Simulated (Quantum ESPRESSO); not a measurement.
Run report: Ti2O, single-point calculation

The run: single-point calculation of Ti2O (P-3m1, 3 atoms in the cell). Method and program: Kohn-Sham DFT of a periodic cell, PBE, SG15 PBE 1.2, no spin polarisation (Quantum ESPRESSO 7.5).

The structure derives from an entry of the Crystallography Open Database.

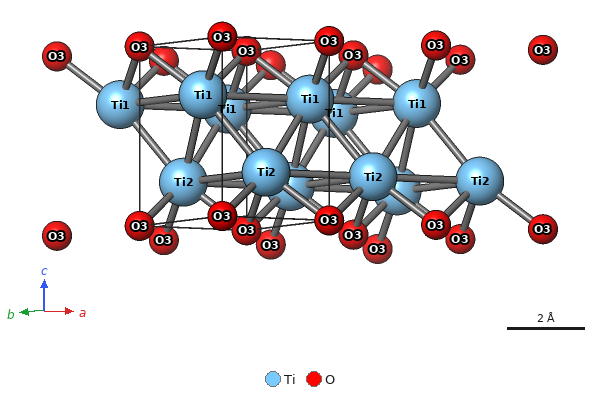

*The input geometry (ball-and-stick view of the cell of the calculation, repeated 3 × 2 × 1, seen at an oblique angle; atoms are numbered from 1 in the order of the input).*

### Results in brief

- outcome: converged
- space group (tolerance 0.01 Å): P-3m1 (164)
- electrons treated: 30
- free energy: −3577.8398 eV
- Fermi energy: 15.953 eV
- gap on the k-point mesh: none (metallic)
- pressure: 9.99 GPa
- largest force (length of the vector): 1.233 eV/Å
- hardware: 2 threads of Arm Neoverse V1, 24 GiB of memory available, shared host
- wall time: 15 s (CPU time 28 s)
- peak memory: 0.05 GiB

### Remarks

Points of doubt noted for this run: coarse mesh. The k-point mesh may be coarse for a cell of this size, so the results may not be converged.

### Input
```
&CONTROL
  calculation = 'scf'
  prefix = 'pwscf'
  outdir = './tmp'
  pseudo_dir = './pseudo'
  tprnfor = .true.
  tstress = .true.
  disk_io = 'nowf'
/
&SYSTEM
  ibrav = 0
  nat = 3
  ntyp = 2
  ecutwfc = 70
  nbnd = 22
  occupations = 'smearing'
  smearing = 'fd'
  degauss = 0.00367493
/
&ELECTRONS
  conv_thr = 6d-10
  electron_maxstep = 120
  mixing_beta = 0.5
/
ATOMIC_SPECIES
Ti    47.8670 Ti_ONCV_PBE-1.2.upf
O     15.9990 O_ONCV_PBE-1.2.upf
CELL_PARAMETERS angstrom
   2.9194000000    0.0000000000    0.0000000000
  -1.4597000000    2.5282745638    0.0000000000
   0.0000000000    0.0000000000    4.7130000000
ATOMIC_POSITIONS crystal
Ti     0.3333333333    0.6666666667    0.7212600000
Ti     0.6666666667    0.3333333333    0.2787400000
O      0.0000000000    0.0000000000    0.0000000000
K_POINTS automatic
4 4 2 0 0 0
```

Run as:
```bash
OMP_NUM_THREADS=2 pw.x -in pw.in > pw.out
```

### Log
```
This program is part of the open-source Quantum ESPRESSO suite
     for quantum simulation of materials; please cite
         "P. Giannozzi et al., J. Phys.:Condens. Matter 21 395502 (2009);
         "P. Giannozzi et al., J. Phys.:Condens. Matter 29 465901 (2017);
         "P. Giannozzi et al., J. Chem. Phys. 152 154105 (2020);
          URL
     in publications or presentations arising from this work. More details at

     Message from routine setup:
     using ibrav=0 with symmetry is DISCOURAGED, use correct ibrav instead

     G-vector sticks info
     --------------------
     sticks:   dense  smooth     PW     G-vecs:    dense   smooth      PW
     Sum         583     583    169                18617    18617    2977

     Using Slab Decomposition

     bravais-lattice index     =            0
     lattice parameter (alat)  =       5.5169  a.u.
     unit-cell volume          =     234.7534 (a.u.)^3
     number of atoms/cell      =            3
     number of atomic types    =            2
     number of electrons       =        30.00
     number of Kohn-Sham states=           22
     kinetic-energy cutoff     =      70.0000  Ry
     charge density cutoff     =     280.0000  Ry
     scf convergence threshold =      6.0E-10
     mixing beta               =       0.5000
     number of iterations used =            8  plain     mixing
     Exchange-correlation= PBE
                           (   1   4   3   4   0   0   0)

     celldm(1)=   5.516866  celldm(2)=   0.000000  celldm(3)=   0.000000
     celldm(4)=   0.000000  celldm(5)=   0.000000  celldm(6)=   0.000000

     crystal axes: (cart. coord. in units of alat)
               a(1) = (   1.000000   0.000000   0.000000 )
               a(2) = (  -0.500000   0.866025   0.000000 )
               a(3) = (   0.000000   0.000000   1.614373 )

     reciprocal axes: (cart. coord. in units 2 pi/alat)
               b(1) = (  1.000000  0.577350 -0.000000 )
               b(2) = (  0.000000  1.154701  0.000000 )
               b(3) = (  0.000000 -0.000000  0.619436 )

     PseudoPot. # 1 for Ti read from file:
     Ti_ONCV_PBE-1.2.upf
     Pseudo is Norm-conserving, Zval = 12.0
     Generated using ONCVPSP code by D. R. Hamann
     Using radial grid of  602 points,  6 beta functions with:
                l(1) =   0
                l(2) =   0
                l(3) =   1
                l(4) =   1
                l(5) =   2
                l(6) =   2

     PseudoPot. # 2 for O  read from file:
     O_ONCV_PBE-1.2.upf
     Pseudo is Norm-conserving, Zval =  6.0
     Generated using ONCVPSP code by D. R. Hamann
     Using radial grid of  602 points,  4 beta functions with:
                l(1) =   0
                l(2) =   0
                l(3) =   1
                l(4) =   1

     atomic species   valence    mass     pseudopotential
     Ti               12.00    47.86700     Ti( 1.00)
     O                 6.00    15.99900     O ( 1.00)

     12 Sym. Ops., with inversion, found

   Cartesian axes

     site n.     atom                  positions (alat units)
         1        Ti     tau(   1) = (  -0.0000000   0.5773503   1.1643825  )
         2        Ti     tau(   2) = (   0.5000000   0.2886751   0.4499903  )
         3        O      tau(   3) = (   0.0000000   0.0000000   0.0000000  )

     number of k points=     8  Fermi-Dirac smearing, width (Ry)=  0.0037
                       cart. coord. in units 2pi/alat
        k(    1) = (   0.0000000   0.0000000   0.0000000), wk =   0.0625000
        k(    2) = (   0.0000000   0.0000000  -0.3097178), wk =   0.0625000
        k(    3) = (   0.0000000   0.2886751   0.0000000), wk =   0.3750000
        k(    4) = (   0.0000000   0.2886751  -0.3097178), wk =   0.3750000
        k(    5) = (   0.0000000  -0.5773503   0.0000000), wk =   0.1875000
        k(    6) = (   0.0000000  -0.5773503  -0.3097178), wk =   0.1875000
        k(    7) = (   0.2500000   0.4330127   0.0000000), wk =   0.3750000
        k(    8) = (   0.2500000   0.4330127  -0.3097178), wk =   0.3750000

     Dense  grid:    18617 G-vectors     FFT dimensions: (  30,  30,  48)

     Initial potential from superposition of free atoms

     starting charge      29.7796, renormalised to      30.0000
     Starting wfcs are random

     Self-consistent Calculation

     iteration #  1     ecut=    70.00 Ry     beta= 0.50
     Davidson diagonalization with overlap
     ethr =  1.00E-02,  avg # of iterations = 10.0

     total energy              =    -262.82938916 Ry
     estimated scf accuracy    <       0.41581182 Ry

     iteration #  2     ecut=    70.00 Ry     beta= 0.50
     Davidson diagonalization with overlap
     ethr =  1.39E-03,  avg # of iterations =  3.1

     total energy              =    -262.93473305 Ry
     estimated scf accuracy    <       0.10752089 Ry

     iteration #  3     ecut=    70.00 Ry     beta= 0.50
     Davidson diagonalization with overlap
     ethr =  3.58E-04,  avg # of iterations =  3.4

     total energy              =    -262.96304868 Ry
     estimated scf accuracy    <       0.01712785 Ry

     iteration #  4     ecut=    70.00 Ry     beta= 0.50
     Davidson diagonalization with overlap
     ethr =  5.71E-05,  avg # of iterations =  6.0

     total energy              =    -262.96628717 Ry
     estimated scf accuracy    <       0.00083356 Ry

     iteration #  5     ecut=    70.00 Ry     beta= 0.50
     Davidson diagonalization with overlap
     ethr =  2.78E-06,  avg # of iterations =  4.8

     total energy              =    -262.96636797 Ry
     estimated scf accuracy    <       0.00008702 Ry

     iteration #  6     ecut=    70.00 Ry     beta= 0.50
     Davidson diagonalization with overlap
     ethr =  2.90E-07,  avg # of iterations =  1.4

     total energy              =    -262.96637339 Ry
     estimated scf accuracy    <       0.00000436 Ry

     iteration #  7     ecut=    70.00 Ry     beta= 0.50
     Davidson diagonalization with overlap
     ethr =  1.45E-08,  avg # of iterations =  3.2

     total energy              =    -262.96637449 Ry
     estimated scf accuracy    <       0.00000063 Ry

     iteration #  8     ecut=    70.00 Ry     beta= 0.50
     Davidson diagonalization with overlap
     ethr =  2.10E-09,  avg # of iterations =  2.5

     total energy              =    -262.96637464 Ry
     estimated scf accuracy    <       0.00000005 Ry

     iteration #  9     ecut=    70.00 Ry     beta= 0.50
     Davidson diagonalization with overlap
     ethr =  1.81E-10,  avg # of iterations =  2.8

     total energy              =    -262.96637465 Ry
     estimated scf accuracy    <          3.8E-09 Ry

     iteration # 10     ecut=    70.00 Ry     beta= 0.50
     Davidson diagonalization with overlap
     ethr =  1.27E-11,  avg # of iterations =  3.6

     total energy              =    -262.96637465 Ry
     estimated scf accuracy    <          1.8E-09 Ry

     iteration # 11     ecut=    70.00 Ry     beta= 0.50
     Davidson diagonalization with overlap
     ethr =  6.04E-12,  avg # of iterations =  2.9

     End of self-consistent calculation

          k = 0.0000 0.0000 0.0000 (  2321 PWs)   bands (ev):

   -40.8861 -40.7043 -17.6066 -16.8578 -16.8578 -16.7323 -16.7323 -16.7192
    -4.7331   8.7027  10.5522  10.5522  12.5459  15.8526  16.6749  16.7276
    16.7276  17.2083  17.2083  17.6561  17.6561  20.4456

          k = 0.0000 0.0000-0.3097 (  2340 PWs)   bands (ev):

   -40.8531 -40.7382 -17.3065 -17.0466 -16.8438 -16.8438 -16.7462 -16.7462
    -4.6564   8.2143  10.4574  10.4574  14.2636  14.6675  16.3700  16.3700
    17.7067  18.2420  18.2420  18.6207  18.6207  18.7626

          k = 0.0000 0.2887 0.0000 (  2325 PWs)   bands (ev):

   -40.8216 -40.6863 -17.4389 -17.1728 -17.0105 -16.9493 -16.7623 -16.7471
    -4.4631   8.9902   9.1720  10.3016  13.6861  14.7340  15.8020  17.0904
    17.4689  17.9635  18.0620  18.7879  18.8409  19.5320

          k = 0.0000 0.2887-0.3097 (  2352 PWs)   bands (ev):

   -40.7972 -40.7111 -17.3188 -17.2857 -16.9392 -16.9146 -16.8304 -16.7978
    -4.4537   8.9562   9.2003  10.3038  14.1443  15.0534  15.3819  17.0560
    17.1464  17.9547  17.9999  18.4895  18.7477  20.0349

          k = 0.0000-0.5774 0.0000 (  2328 PWs)   bands (ev):

   -40.7417 -40.6830 -17.4749 -17.3500 -17.0754 -17.0319 -16.8972 -16.7998
    -4.2278   8.0670   9.3833  10.0235  13.4499  14.8693  15.7895  17.5234
    17.9568  19.2663  19.3573  19.3868  19.5203  19.5925

          k = 0.0000-0.5774-0.3097 (  2324 PWs)   bands (ev):

   -40.7315 -40.6931 -17.5076 -17.4865 -16.9830 -16.9234 -16.8700 -16.8504
    -4.2443   8.0654   9.3597  10.1277  14.6648  14.8393  15.6347  15.8721
    17.0936  19.2243  19.3390  19.5258  19.5545  20.7082

          k = 0.2500 0.4330 0.0000 (  2317 PWs)   bands (ev):

   -40.7424 -40.6823 -17.3643 -17.2655 -17.2305 -16.9933 -16.9352 -16.8492
    -4.2330   8.4917   9.3786   9.6054  14.1770  14.7404  15.1852  17.5090
    18.1383  18.2350  18.5118  19.1738  19.7995  20.4376

          k = 0.2500 0.4330-0.3097 (  2308 PWs)   bands (ev):

   -40.7317 -40.6930 -17.4042 -17.3896 -17.1513 -17.0214 -16.8606 -16.8056
    -4.2313   8.5546   9.3651   9.4257  14.6057  15.2469  15.2931  17.3096
    17.3149  17.8803  18.9416  19.3075  19.6803  19.7335

     the Fermi energy is    15.9535 ev

!    total energy              =    -262.96637465 Ry
     estimated scf accuracy    <          1.2E-10 Ry
     smearing contrib. (-TS)   =      -0.00076561 Ry
     internal energy E=F+TS    =    -262.96560904 Ry

     The total energy is F=E-TS. E is the sum of the following terms:
     one-electron contribution =     -65.13401399 Ry
     hartree contribution      =      47.45076624 Ry
     xc contribution           =     -35.93211265 Ry
     ewald contribution        =    -209.35024865 Ry

     convergence has been achieved in  11 iterations

     Forces acting on atoms (cartesian axes, Ry/au):

     atom    1 type  1   force =     0.00000000    0.00000000    0.04797371
     atom    2 type  1   force =     0.00000000    0.00000000   -0.04797371
     atom    3 type  2   force =     0.00000000    0.00000000    0.00000000

     Total force =     0.067845     Total SCF correction =     0.000043

     Computing stress (Cartesian axis) and pressure

          total   stress  (Ry/bohr**3)                   (kbar)     P=       99.86
   0.00047160  -0.00000000  -0.00000000           69.37       -0.00       -0.00
   0.00000000   0.00047160  -0.00000000            0.00       69.37       -0.00
   0.00000000   0.00000000   0.00109321            0.00        0.00      160.82

=------------------------------------------------------------------------------=
   JOB DONE.
=------------------------------------------------------------------------------=
```

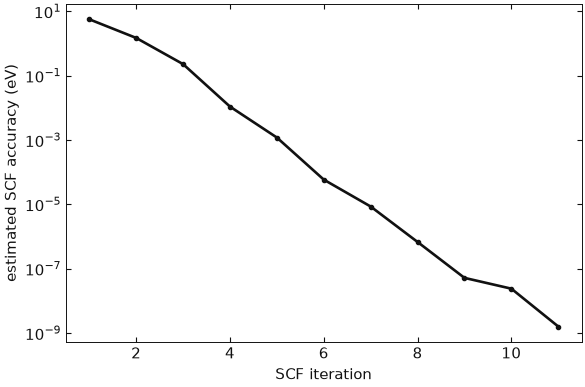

*Convergence of the self-consistent field: estimated SCF accuracy against the iteration.*

The field takes 11 iterations in all.

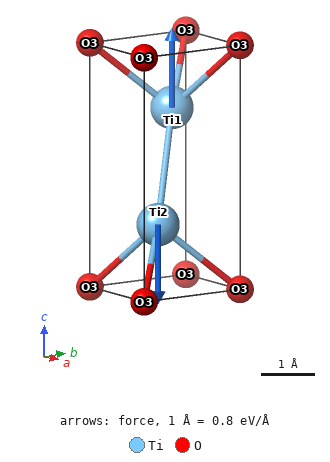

*Forces on the atoms as blue arrows (ball-and-stick view of the cell of the calculation, seen slightly off an axis; atoms are numbered from 1 in the order of the input).*

The largest act on Ti1, Ti2 (1.23 eV/Å). 
